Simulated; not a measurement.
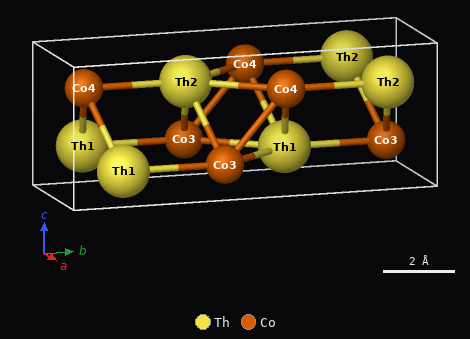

Figure 1. The structure as given in the input (ball-and-stick view of the cell 2 times as large as that of the calculation, set on its symmetry axes, seen slightly off an axis; atoms are numbered from 1 in the order of the input).

**What a change does: single-point calculation on ThCo**

System: ThCo (4 atoms in the cell).
Method of the first run: DFT, PBE, all-electron LAPW, scalar-relativistic, spin-polarised.

The structure derives from an entry of the Crystallography Open Database. Text and figures count atoms from 1; the logs count them from 0 in places.

### Input file, the first run
```yaml
crystal:
  lattice:
    - [1.87, -5.44, 0.0]
    - [1.87, 5.44, 0.0]
    - [0.0, 0.0, 4.16]
  atoms:
    - { symbol: Th, position: [0.864, 0.136, 0.25] }
    - { symbol: Th, position: [0.136, 0.864, 0.75] }
    - { symbol: Co, position: [0.584, 0.416, 0.25], spin: 0.5 }
    - { symbol: Co, position: [0.416, 0.584, 0.75], spin: 0.5 }
magnetization:
  spin_polarized: true
  initial_magnetization: 1.0
  spin_locking: { lock_magnetization: hard }
kpoints:
  mp_grid: { grid: [8, 8, 7] }
scf:
  occupations: { method: fermi_dirac, width: 0.05 }
  lower_state_search: "off"
hamiltonian:
  xc: pbe
  pseudopotentials: { kind: all_electron, lapw: { basis_error: 0.001 } }
output:
  forces: true
  stress: true
  eigenvalues: false
```

Launched with:
```bash
dft run input.yaml --threads 2 --pin off --max-ram 6144MiB --backend cpu --events-out ev --progress --plain --runs-dir out
```

Hardware: 2 threads of Arm Neoverse V1, 24 GiB of memory available, shared host.

### Output, shortened to warnings, some set-up lines, iterations and results (the first run)
```
Basis set: ecut = 239.64952377589785 eV, 723 PW (Γ), FFT grids on a1+a2, a2, a3, exchange–correlation at level 2
Symmetry: 8 space group operations
k-points: 84 of 448
Initial density: superposition of atomic densities (chi_scale 0.1, normalization cell)
[...]
SCF iter   1: F=—  HF=-1514445.119016 eV  |F-HF|=—  |Δ(HF+E_count)|=         —  Δρ=4.20e-2 (↑3.12e-2 ↓4.20e-2)  dr2=1.33e1  dr2_m=2.48e-2  M=1.000 μB ∫|m|=1.000 μB  β_m=0.30  …
SCF iter   2: F=—  HF=-1514454.004410 eV  |F-HF|=—  |Δ(HF+E_count)|=    8.89e0  Δρ=7.94e-2 (↑7.68e-2 ↓7.94e-2)  dr2=4.83e1  dr2_m=1.98e-3  M=1.000 μB ∫|m|=1.073 μB  β_m=0.18  …
SCF iter   3: F=—  HF=-1514443.039281 eV  |F-HF|=—  |Δ(HF+E_count)|=    1.10e1  Δρ=2.70e-2 (↑2.10e-2 ↓2.70e-2)  dr2=6.04e0  dr2_m=8.62e-3  M=1.000 μB ∫|m|=1.000 μB  β_m=0.09  …
SCF iter   4: F=—  HF=-1514442.396223 eV  |F-HF|=—  |Δ(HF+E_count)|=   6.43e-1  Δρ=1.55e-2 (↑1.27e-2 ↓1.55e-2)  dr2=2.20e0  dr2_m=2.73e-3  M=1.000 μB ∫|m|=1.000 μB  β_m=0.12  …
SCF iter   5: F=—  HF=-1514442.118601 eV  |F-HF|=—  |Δ(HF+E_count)|=         —  Δρ=9.86e-3 (↑7.75e-3 ↓9.86e-3)  dr2=8.57e-1  dr2_m=1.93e-3  M=1.000 μB ∫|m|=1.000 μB  β_m=0.32 …
[... 8 lines ...]
SCF iter  14: F=—  HF=-1514441.938594 eV  |F-HF|=—  |Δ(HF+E_count)|=   5.91e-6  Δρ=6.56e-5 (↑5.55e-5 ↓6.56e-5)  dr2=3.05e-5  dr2_m=2.80e-8  M=1.000 μB ∫|m|=1.000 μB  β_m=0.89 …
SCF iter  15: F=—  HF=-1514441.938597 eV  |F-HF|=—  |Δ(HF+E_count)|=   3.61e-6  Δρ=7.05e-5 (↑5.96e-5 ↓7.05e-5)  dr2=3.58e-5  dr2_m=2.65e-8  M=1.000 μB ∫|m|=1.000 μB  β_m=0.55 …
SCF iter  16: F=—  HF=-1514441.938588 eV  |F-HF|=—  |Δ(HF+E_count)|=   9.86e-6  Δρ=3.97e-6 (↑3.63e-6 ↓3.97e-6)  dr2=9.59e-8  dr2_m=1.67e-10  M=1.000 μB ∫|m|=1.000 μB  …
SCF iter  17: F=-1514441.938587 eV  HF=-1514441.938588 eV  |F-HF|=6.78e-8  |Δ(HF+E_count)|=   3.12e-8  Δρ=1.38e-6 (↑1.23e-6 ↓1.38e-6)  dr2=1.41e-8  dr2_m=6.53e-11  M=1.000 μB …
SCF 1 converged in 17 iterations: F = -1514441.938587 eV  dr2 = 1.41e-8
SCF converged after 17 iterations
Stability checked in part: among states of this total moment the steps that led to this state did not find it unstable. No probe was made; neither looks for a lower state of another moment (fixed_total_moment; see scf.lower_state_search)
Magnetization: 1.0000 μB (61.5000 up, 60.5000 down)
Absolute magnetization: 1.0000 μB (∫|ρ↑−ρ↓|)
Spin contamination: 0.0034 ħ² per cell (⟨S²⟩ above its minimum at these occupations)
Per-site moments (μB) at R_I (Å): [(0.07936601189280168, 1.402021953722278), (0.07936601189280168, 1.402021953722278), (0.3158079449642379, 1.3845034161292005), (0.3158079449642379, 1.3845034161292005)]
Free energy (F): -1514441.938587 eV
Harris-Foulkes:  -1514441.938588 eV  (|F-HF|=6.78e-8)
Internal energy: -1514441.908483 eV  (E = F + TS)
E sigma→0 (E₀):  -1514441.923535 eV
Entropy (-TS):   -0.030104 eV (-7.526 meV/atom)
Fermi energy:    20.805223 (↑ 21.005128, ↓ 20.605318) eV
--- Per-component energies (eV) ---
  E_band       = -12911.559244
  E_kinetic    = 1794734.168516
  E_xc         = -28127.967396
  E_electrostatic = -3281048.109604  (all electrons and nuclei)
  E_smearing   = -0.030104  (= −TS)
  E_closure    = 0.000000  (closes the sum)
  E_atoms      = -1514409.743811  (free atoms, spherical and without spin; not in F)
  Σ components = -1514441.938587   (vs F -1514441.938587, Δ=0.00e0)
  Basis errors (estimates in eV, not in F): energy 4.4e-4 per atom: plane waves 4.0e-4 (2.2e-4 summed), levels above the bands 1.4e-25, relativity 4.2e-8, radial functions 3.9e-5, core shells 2.1e-9; eigenvalues (radial functions only) 8.3e-7; not estimated: angular momenta, meshes, grids; target …
--- Forces (eV/Å), atoms counted from 1 ---
  atom   1  Th     0.00000000    -0.21876680     0.00000000
  atom   2  Th     0.00000000     0.21876680     0.00000000
  atom   3  Co     0.00000000    -0.23945934     0.00000000
  atom   4  Co     0.00000000     0.23945934     0.00000000
  max |Σ_I F_I| component: 0.00e0 eV/Å
--- Stress (GPa, compression-positive) ---
       -1.885063       0.000000       0.000000
        0.000000      -0.897327       0.000000
        0.000000       0.000000      -2.472665
  P = ⅓ Tr σ = -1.7517 GPa (-17.517 kbar)
settings of this run that can trade accuracy for cost: output.eigenvalues: false. Do not mix this run's numbers with those of runs without the same settings; the input reference describes each key
```

For the second run the input was changed thus:
```diff
-  pseudopotentials: { kind: all_electron, lapw: { basis_error: 0.001 } }
+  pseudopotentials: { kind: paw }
-  eigenvalues: false
+  eigenvalues: true
```

Predict how the results change.

The total moment is fixed by the input in the first run and the second run, so the state need not be the lowest. The total energies belong to different models, so their difference says nothing on which is more stable or more accurate. The SCF takes 15 iterations against 17. The plane waves at Γ go from 723 to 1649. On the same kind of shared host the second run took about 0.14 times as long.

### Output, shortened to warnings, some set-up lines, iterations and results (the second run)
```
Warning: output.stress: scf.convergence.dr2_threshold = 1e-7 eV (the SCF's general default) is looser than the 4e-10 eV advised for a printed stress (1e-10 eV for each atom of the cell: 4). What an SCF threshold leaves in a stress goes as its square root, and in the free energy as the threshold itself, and one threshold admits the most on a small cell: of the crystals measured, under no hybrid …
Basis set: ecut = 420 eV, 1649 PW (Γ), exchange–correlation on 80×80×60 points (8 copies of the dense FFT grid, shifted against one another)
Symmetry: 8 space group operations
k-points: 84 of 448
Initial density: superposition of atomic densities (chi_scale 0.1, normalization cell)
[...]
SCF iter   1: F=—  HF=-36725.188379 eV  |F-HF|=—  |Δ(HF+E_count)|=         —  Δρ=1.27e-1 (↑8.80e-2 ↓1.27e-1)  dr2=4.50e1  dr2_m=3.04e-1  M=1.000 μB ∫|m|=1.000 μB  β_m=0.30  …
SCF iter   2: F=—  HF=-36723.489636 eV  |F-HF|=—  |Δ(HF+E_count)|=    1.70e0  Δρ=1.16e-1 (↑1.12e-1 ↓1.16e-1)  dr2=2.55e1  dr2_m=1.09e-2  M=1.000 μB ∫|m|=1.014 μB  β_m=0.23  …
SCF iter   3: F=—  HF=-36721.760009 eV  |F-HF|=—  |Δ(HF+E_count)|=    1.73e0  Δρ=3.04e-2 (↑1.95e-2 ↓3.04e-2)  dr2=5.28e0  dr2_m=5.43e-2  M=1.000 μB ∫|m|=1.000 μB  β_m=0.13  …
SCF iter   4: F=—  HF=-36721.196129 eV  |F-HF|=—  |Δ(HF+E_count)|=   5.64e-1  Δρ=4.57e-2 (↑4.55e-2 ↓4.57e-2)  dr2=4.08e0  dr2_m=1.58e-3  M=1.000 μB ∫|m|=1.000 μB  β_m=0.69  …
SCF iter   5: F=—  HF=-36721.052020 eV  |F-HF|=—  |Δ(HF+E_count)|=   1.44e-1  Δρ=3.80e-2 (↑3.64e-2 ↓3.80e-2)  dr2=3.06e0  dr2_m=1.03e-3  M=1.000 μB ∫|m|=1.000 μB  β_m=0.85  …
[... 6 lines ...]
SCF iter  12: F=—  HF=-36720.829480 eV  |F-HF|=—  |Δ(HF+E_count)|=   4.97e-7  Δρ=2.81e-5 (↑2.81e-5 ↓2.62e-5)  dr2=2.28e-6  dr2_m=2.36e-9  M=1.000 μB ∫|m|=1.000 μB  β_m=0.97  …
SCF iter  13: F=—  HF=-36720.829480 eV  |F-HF|=—  |Δ(HF+E_count)|=   2.21e-8  Δρ=2.65e-5 (↑2.35e-5 ↓2.65e-5)  dr2=1.77e-6  dr2_m=1.94e-9  M=1.000 μB ∫|m|=1.000 μB  β_m=0.81  …
SCF iter  14: F=—  HF=-36720.829480 eV  |F-HF|=—  |Δ(HF+E_count)|=   8.62e-8  Δρ=6.52e-6 (↑6.52e-6 ↓6.47e-6)  dr2=1.16e-7  dr2_m=3.24e-11  M=1.000 μB ∫|m|=1.000 μB  β_m=0.65  …
SCF iter  15: F=-36720.829480 eV  HF=-36720.829480 eV  |F-HF|=5.63e-9  |Δ(HF+E_count)|=   6.97e-9  Δρ=1.61e-6 (↑1.48e-6 ↓1.61e-6)  dr2=6.35e-9  dr2_m=8.77e-12  M=1.000 μB …
SCF 1 converged in 15 iterations: F = -36720.829480 eV  dr2 = 6.35e-9
SCF converged after 15 iterations
Stability checked in part: among states of this total moment the steps that led to this state did not find it unstable. No probe was made; neither looks for a lower state of another moment (fixed_total_moment; see scf.lower_state_search)
Magnetization: 1.0000 μB (29.5000 up, 28.5000 down)
Absolute magnetization: 1.0000 μB (∫|ρ↑−ρ↓|, with the PAW one-centre terms)
Spin contamination: 0.0034 ħ² per cell (⟨S²⟩ above its minimum at these occupations)
Per-site moments (μB) at R_I (Å): [(0.06769581736687046, 1.1771353991792959), (0.06769581736687028, 1.1771353991792959), (0.2926255707769846, 1.1422153353269253), (0.29262557077698464, 1.1422153353269253)]
Free energy (F): -36720.829480 eV
Harris-Foulkes:  -36720.829480 eV  (|F-HF|=5.63e-9)
Internal energy: -36720.799389 eV  (E = F + TS)
E sigma→0 (E₀):  -36720.814435 eV
Entropy (-TS):   -0.030091 eV (-7.523 meV/atom)
Fermi energy:    16.607863 (↑ 16.807845, ↓ 16.407880) eV
--- Per-component energies (eV) ---
  E_band       = -514.947379
  E_kinetic    = 1370.522258
  E_local      = -8439.509188  (includes V_loc(G=0)·N_el)
  E_nonlocal   = 1231.330210
  E_hartree    = 3587.483316
  E_xc         = -1096.142566
  E_vxc        = -766.277577  (∫ρ·V_xc dr)
  E_paw        = -27135.889597  (= ΣΔE_a)
  E_vpaw       = -1085.971136  (= ΣTr[D̂ρ^β])
  E_aug_tail   = 0.000153  (compensation charges beyond the density's cutoff)
  E_ewald      = -6238.593976
  E_smearing   = -0.030091  (= −TS)
  E_closure    = -0.000000  (closes the sum)
  Σ components = -36720.829480   (vs F -36720.829480, Δ=0.00e0)
--- Forces (eV/Å), atoms counted from 1 ---
  atom   1  Th     0.00000000    -0.21651259     0.00000000
  atom   2  Th     0.00000000     0.21651259     0.00000000
  atom   3  Co     0.00000000    -0.24223438     0.00000000
  atom   4  Co     0.00000000     0.24223438     0.00000000
  max |Σ_I F_I| component: 0.00e0 eV/Å
--- Stress (GPa, compression-positive) ---
       -1.896453       0.000000       0.000000
        0.000000      -0.911995       0.000000
        0.000000       0.000000      -2.481049
  P = ⅓ Tr σ = -1.7632 GPa (-17.632 kbar)
```

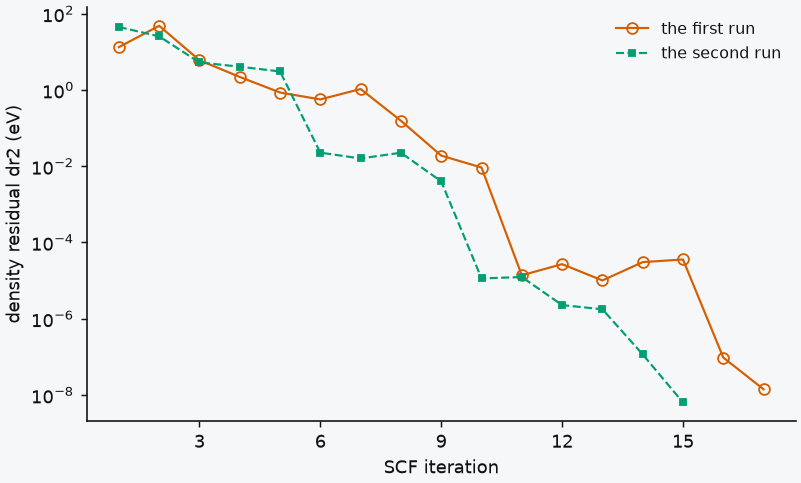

Figure 2. Convergence of the two runs: density residual dr2 against the SCF iteration. The first run takes 17 iterations in all, and the second run takes 15.

### The two runs side by side

| quantity | the first run | the second run |
| --- | --- | --- |
| outcome | converged | converged |
| free energy per atom (eV) | −378610.4846 | −9180.2074 |
| energy per atom, smearing taken to zero (eV) | −378610.4809 | −9180.2036 |
| net moment of the cell (μB) | 1.00 | 1.00 |
| absolute moment of the cell (μB) | 1.00 | 1.00 |
| pressure (GPa) | −1.75 | −1.76 |
| largest force (eV/Å) | 0.239 | 0.242 |
| SCF iterations | 17 | 15 |
| irreducible k-points | 84 | 84 |
| plane waves at Γ | 723 | 1649 |
| wall time (shared host) | 3.4 min | 28 s |

For both runs: Spin–orbit coupling is left out, which matters for Th. For the second run: Warnings: the SCF threshold is looser than advised for the printed stress.
